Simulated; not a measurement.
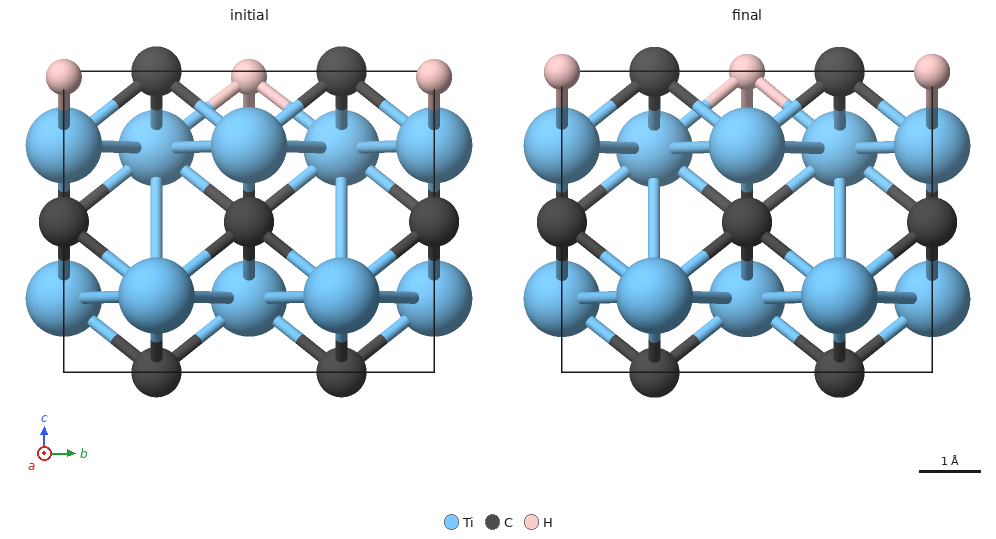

The structure of a defect cell of composition Ti8HC4 before (left) and after (right) a relaxation, at one scale.

A ball-and-stick model of the conventional cell (2 times the calculation's cell), seen along the a axis. Lengths and directions refer to the drawn axes.

Case: H interstitial, charge +0, atoms relaxed.

The calculation used DFT PBE, scalar-relativistic, plane waves, PAW.

Input file:
```yaml
crystal:
  lattice:
    - [0.0, 3.5605357783, 4.8273270014]
    - [-3.0835144351, -1.7802678891, 4.8273270014]
    - [3.0835144351, -1.7802678891, 4.8273270014]
  atoms:
    - { symbol: Ti, position: [0.2453083651, 0.2453083651, 0.2453083651] }
    - { symbol: Ti, position: [0.2453083651, 0.7453083651, 0.7453083651] }
    - { symbol: Ti, position: [0.7453083651, 0.7453083651, 0.2453083651] }
    - { symbol: Ti, position: [0.7453083651, 0.2453083651, 0.7453083651] }
    - { symbol: Ti, position: [0.7546916349, 0.7546916349, 0.7546916349] }
    - { symbol: Ti, position: [0.7546916349, 0.2546916349, 0.2546916349] }
    - { symbol: Ti, position: [0.2546916349, 0.2546916349, 0.7546916349] }
    - { symbol: Ti, position: [0.2546916349, 0.7546916349, 0.2546916349] }
    - { symbol: C, position: [0.5, 0.5, 0.5] }
    - { symbol: C, position: [0.5, 0.0, 0.0] }
    - { symbol: C, position: [0.0, 0.0, 0.5] }
    - { symbol: C, position: [0.0, 0.5, 0.0] }
    - { symbol: H, position: [0.0070905521, -0.0184031613, 0.0067591565] }
basis:
  ecutwfc: 420
  xc_grid: 2
kpoints:
  mp_grid: { grid: [5, 5, 5], shift: [0.0, 0.0, 0.0] }
hamiltonian:
  xc: pbe
scf:
  occupations: { method: gaussian, width: 0.1 }
output:
  forces: true
  stress: false
  eigenvalues: true
  write_density: true
  write_potential: true
  elf: true
  volumetric_format: npy
relax:
  adjacent_minimum: "off"
  f_tol: 0.02
  max_steps: 60
```

Launched with:
```bash
dft run input.yaml --threads 4 --pin off --max-ram 10240MiB --backend cpu --events-out ev --progress --plain --runs-dir out
```

What changed between the two?

Answer. After 2 geometry steps the energy has fallen by 15.8 meV per cell of the calculation. The largest force component goes from 0.18 to 0.015 eV/Å. The atom that moves furthest is H13 (0.085 Å roughly along [1 0 3]). Largest moves by element: H 0.085 Å, Ti 0.015 Å, C 0.008 Å. The lattice vectors keep their values. Some distances before and after: Ti8–H13 2.130 → 2.201 Å, Ti2–H13 2.141 → 2.198 Å, Ti4–H13 2.251 → 2.198 Å, Ti6–H13 2.241 → 2.201 Å. Bond angles that change, for instance: Ti2–H13–Ti6 175.9° → 179.9°, Ti4–H13–Ti6 87.6° → 90.6°, Ti2–H13–Ti8 93.4° → 90.6°. The run took 61 s on 4 threads of Arm Neoverse V2, on a shared host, peak memory 0.9 GiB.

Limits of the set-up: the periodic images lie only 6.0 Å apart, so the values are limited by the cell's size.
